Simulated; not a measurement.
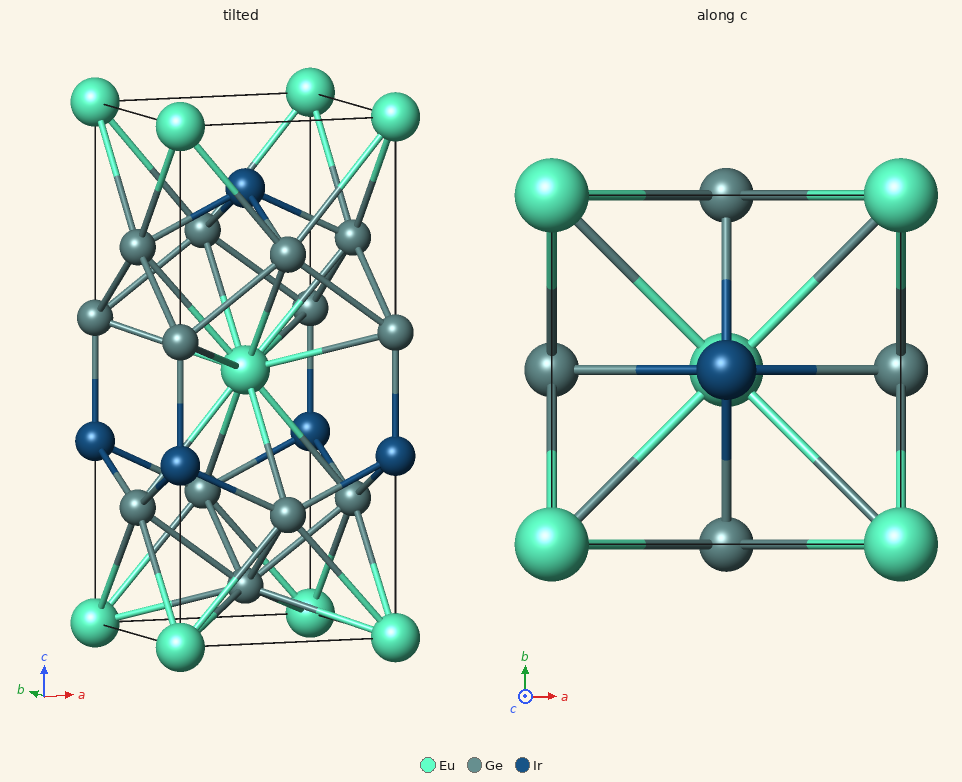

The image is a ball-and-stick drawing of a crystal, viewed slightly off an axis and along the c axis. The parallelepiped is the conventional unit cell.

EuGe3Ir, space group I4mm (No. 107), a = 4.486 Å, b = 4.486 Å, c = 10.162 Å, α = 90.00°, β = 90.00°, γ = 90.00°. The model was built from a structure listed in the Materials Project. Earlier steps of the study, as a rule a relaxation of our own, may have changed the cell and positions, so they can lie some per cent off the listed ones. It was run through an electronic-structure code as a DFT input.

This one geometry was computed with an electronic-structure code (DFT, plane waves, PAW) at five levels of theory: HSE06, PBE+U (U_eff = 5.00 eV on Eu f), PBE+U (U_eff = 1.00 eV on Eu f), PBE+U (U_eff = 7.00 eV on Eu f) and PBE+U with spin-orbit coupling (U_eff = 6.00 eV on Eu f).

Which level gives the highest pressure at this volume, and what does that say about its equilibrium volume?

Answer. Highest: PBE+U (U_eff = 5.00 eV on Eu f) (-0.1 GPa), PBE+U (U_eff = 7.00 eV on Eu f) (0.3 GPa) and PBE+U with spin-orbit coupling (U_eff = 6.00 eV on Eu f) (0.1 GPa), which points to the largest equilibrium volume. Lowest, with the smallest volume: HSE06 (-3.2 GPa). Levels within 0.5 GPa of each other can't be told apart.

How does the band gap change with the level of theory?

Answer. All levels give a metal.

Collect the results in a table.

Answer.
| level | cutoff (eV) | k-mesh of the run's cell | gap (eV) | pressure (GPa) | absolute moment (μB/atom) |
| --- | --- | --- | --- | --- | --- |
| HSE06 | 420 | 8×8×8 | metal | -3.2 | 1.43 |
| PBE+U (U_eff = 5.00 eV on Eu f) | 420 | 8×8×8 | metal | -0.1 | 1.43 |
| PBE+U (U_eff = 1.00 eV on Eu f) | 420 | 8×8×8 | metal | -1.0 | 1.40 |
| PBE+U (U_eff = 7.00 eV on Eu f) | 420 | 8×8×8 | metal | 0.3 | 1.44 |
| PBE+U with spin-orbit coupling (U_eff = 6.00 eV on Eu f) | 420 | 8×8×8 | metal | 0.1 | 1.42 |

Gaps are taken on the k-mesh, the band path or extra points of each run.

Wall time of the runs with 5 atoms in the input: PBE+U single point (3 runs), 6.5 to 8.3 s each; PBE+U single point with spin-orbit coupling, 35 s; HSE06 single point, 8.3 min. They ran on 4 threads of AMD EPYC 9R45 (Zen 5). Launch command: `dft run input.yaml --threads 4 --pin off --max-ram 7168MiB --backend cpu --events-out ev --progress --plain --runs-dir out`. Each time covers all that its run computed. The hosts were shared, so the times are rough. The program was a development build.
